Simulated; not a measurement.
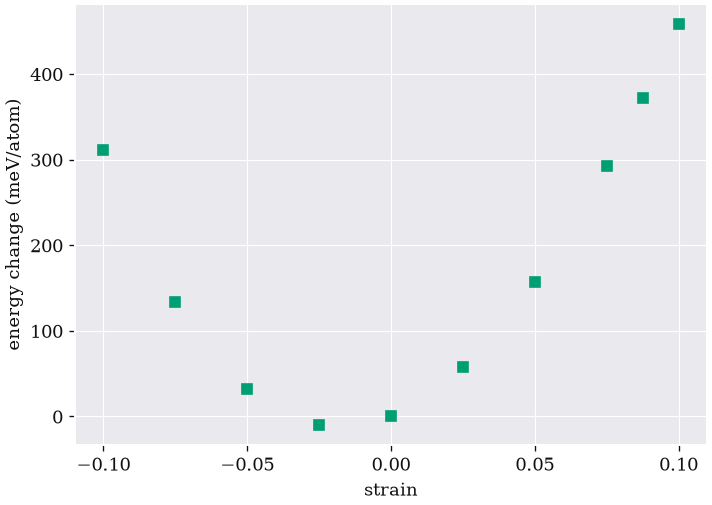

Plotted: energy change against strain.

How it was computed, with an electronic-structure code: homogeneous strain of a crystal along one Voigt pattern with engineering shear, fractional coordinates fixed, by plane-wave density functional theory with PAW datasets, free energies less that of the undisturbed cell, pressure positive in compression; scalar-relativistic. Level: PBEsol, no spin polarisation.

For which of these solids was it computed?
A. Al, Fm-3m (No. 225), 16.6 Å³/atom, strain pattern [0, 1, 0, 0, 0, 0]
B. TiSi, Pnma (No. 62), 14.5 Å³/atom, strain pattern [0, 0, 1, 0, 0, 0]
C. Ta, Fm-3m (No. 225), 18.8 Å³/atom, strain pattern [1, 1, 0, 0, 0, 0]

Answer. C, Ta: energy change from −10 meV/atom to 458 meV/atom. The others give: Al, energy change from −2.22 meV/atom to 5.77 meV/atom; TiSi, energy change from 0 meV/atom to 218 meV/atom.

For Al, limits of the calculation: reference crystal is not relaxed.

For Ta, limits of the calculation: reference crystal is not relaxed.

Time and hardware: 30 of the runs behind this (PBEsol single point) needed 2.6 to 44 s of wall time each (median 7.3 s), on 1 to 2 threads of various Arm Neoverse and Intel Xeon processors. The hosts were shared with other jobs. The program was a development build.
